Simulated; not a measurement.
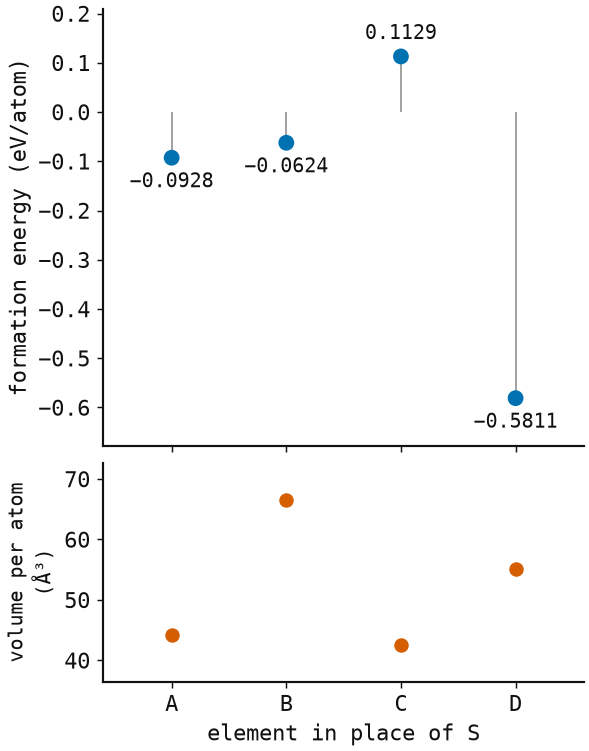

The plot gives the computed formation energies of the crystals made by putting other elements on the sites of S, with the volume per atom below, for WS₂, space group P-6m2 (No. 187). The labels are replaced by letters. In alphabetical order the cases are: Cl; P; Se; Te.

The given structure:
```yaml
crystal:
  lattice:
    - [3.14580, 0.00000, 0.00000]
    - [-1.57290, 2.72430, 0.00000]
    - [0.00000, 0.00000, 16.95340]
  atoms:
    - { symbol: W, position: [0.33333, 0.66667, 0.00000] }
    - { symbol: S, position: [0.66667, 0.33333, 0.90760] }
    - { symbol: S, position: [0.66667, 0.33333, 0.09240] }
```

Computed with an electronic-structure code: elements put in turn on all sites of one element of the given relaxed cell, each crystal relaxed again keeping its symmetry; energy over elements is per atom, over the elements' standard states; plane waves with PAW datasets, Γ-centred k mesh; energies extrapolated to zero smearing. Level: PBEsol, no spin polarisation.

```tsv
setting	value
wave cutoff	420 eV
```

Q: Which letter stands for which element in place of S?

A: A: Cl (−0.0928 eV/atom); B: Te (−0.0624 eV/atom); C: P (0.1129 eV/atom); D: Se (−0.5811 eV/atom).

Run times: 5 timed runs behind this (PBEsol cell relaxation; inputs of 3 atoms) needed 12 to 79 s of wall time each (median 63 s), on 1 to 4 threads of Arm Neoverse V2 or virtual AMD Turin (Zen 5). The hosts were shared with other jobs. The program was a development build.
